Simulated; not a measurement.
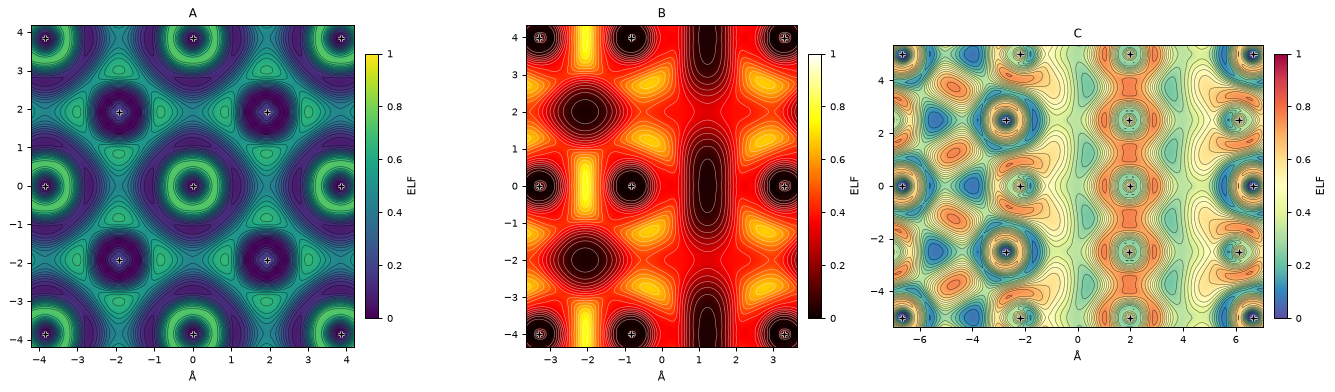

The ELF of 3 systems, each on a plane through atoms (crosses mark nuclei in the plane).

The calculation used DFT PBEsol, scalar-relativistic, plane waves, PAW.

System 1: ScAl₃, the (001) plane of the conventional cell. Space group Pm-3m; a cell that goes back to a database of computed crystals (as listed there, or changed since), not necessarily the ambient phase; computed pressure about 22 GPa in this cell.

System 2: Ge, the (11̄0) plane of the conventional cell. Space group P6₃/mmc; a cell that goes back to a database of computed crystals (as listed there, or changed since), not necessarily the ambient phase.

```cif
data_structure
_symmetry_space_group_name_H-M 'P 1'
_symmetry_Int_Tables_number 1
_cell_length_a 3.9970
_cell_length_b 3.9970
_cell_length_c 6.5964
_cell_angle_alpha 90.000
_cell_angle_beta 90.000
_cell_angle_gamma 120.000
_cell_volume 91.26
loop_
_atom_site_label
_atom_site_type_symbol
_atom_site_fract_x
_atom_site_fract_y
_atom_site_fract_z
_atom_site_occupancy
Ge1 Ge 0.66667 0.33333 0.06291 1
Ge2 Ge 0.33333 0.66667 0.56291 1
Ge3 Ge 0.66667 0.33333 0.43709 1
Ge4 Ge 0.33333 0.66667 0.93709 1
```

System 3: TiSi₂, the (101) plane of the conventional cell. Space group Cmcm; a cell that goes back to a database of computed crystals (as listed there, or changed since), not necessarily the ambient phase; computed without spin polarisation.

Which map belongs to which system?

Panel A is system 1, ScAl₃: the plane holds Sc and Al. Sc–Al (2.72 Å): the ELF peaks at about 0.50 in the valence shell of Al, 1.0 Å from its nucleus, and is about 0.25 at the midpoint; no localised pair shows between them. Panel B is system 2, Ge: the plane holds Ge. Ge–Ge (2.47 Å): the ELF peaks at about 0.75 between the atoms. Panel C is system 3, TiSi₂: the plane holds Ti and Si. Ti–Si (2.56 Å): the ELF peaks at about 0.75 in the valence shell of Si, 0.9 Å from its nucleus, and is about 0.40 at the midpoint.

Wall-clock times: PBEsol cell relaxation (2 runs, 4 atoms), 32 to 36 s each on 1 to 2 threads of Intel Xeon Platinum 8259CL (Skylake/Cascade Lake); PBEsol single point (12 atoms), 38 s on one thread of Intel Xeon 6975P-C (Granite Rapids). Launch command of the longest: `dft run input.yaml --threads 1 --pin off --max-ram 2560MiB --backend cpu --events-out ev --progress --plain --runs-dir out`. This isn't a like-for-like benchmark. The hosts were shared, and the program was a development build.
